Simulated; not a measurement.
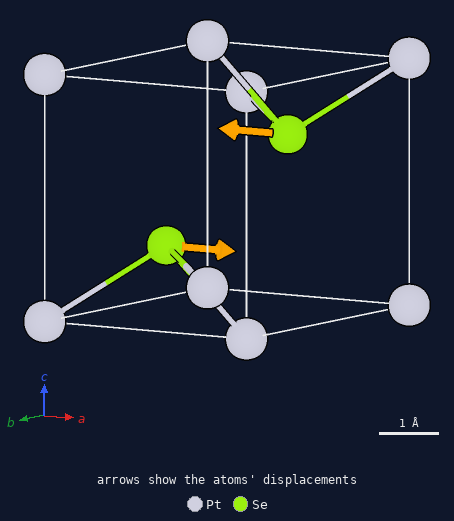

The lowest optical mode of a crystal of PtSe₂ relaxed at 20 GPa, space group P-3m1 (No. 164), at the zone centre. The orange arrows are the displacements of the atoms (eigenvector over the root of the mass), of arbitrary overall length and sign. A ball-and-stick model of the cell of the calculation, seen from a free direction.

All numbers below come from DFT PBE, scalar-relativistic, plane waves, PAW.

The input:
```yaml
crystal:
  lattice:
    - [3.6887047098, 0.0, 0.0]
    - [-1.8443523549, 3.1945119858, 0.0]
    - [0.0, 0.0, 4.3880886558]
  atoms:
    - { symbol: Pt, position: [0.0, 0.0, 0.0] }
    - { symbol: Se, position: [0.3333333333, 0.6666666667, 0.2861808486] }
    - { symbol: Se, position: [0.6666666667, 0.3333333333, 0.7138191514] }
basis:
  ecutwfc: 420
kpoints:
  mp_grid: { grid: [12, 12, 10] }
hamiltonian:
  xc: pbe
scf:
  occupations: { method: fermi_dirac, width: 0.15 }
output:
  eigenvalues: true
phonons:
  method: dfpt
  eigenvectors: true
```

Run as
```bash
dft run input.yaml --threads 1 --pin off --max-ram 3072MiB --backend cpu --events-out ev --progress --plain --runs-dir out
```

The frequencies depend somewhat on the k-mesh and the smearing.

Question: Is the structure stable against all modes at this point?

Answer: Yes: this softest mode has a real frequency, and so have all others here. That speaks for this wave vector alone: the rest of the zone isn't judged here. This is the E_g mode (doubly degenerate; one member of the set is drawn) at 173 cm⁻¹, the lowest optical level, Raman-active by symmetry. The Pt atoms stay at rest; atoms of one kind move against one another, with no net shift of their sublattice.

The PBE phonon run behind this took 4.1 min (wall time) on one thread of Arm Neoverse V2, with a peak memory of 2 GiB. The host was shared, so the time is rough. The program was a development build.
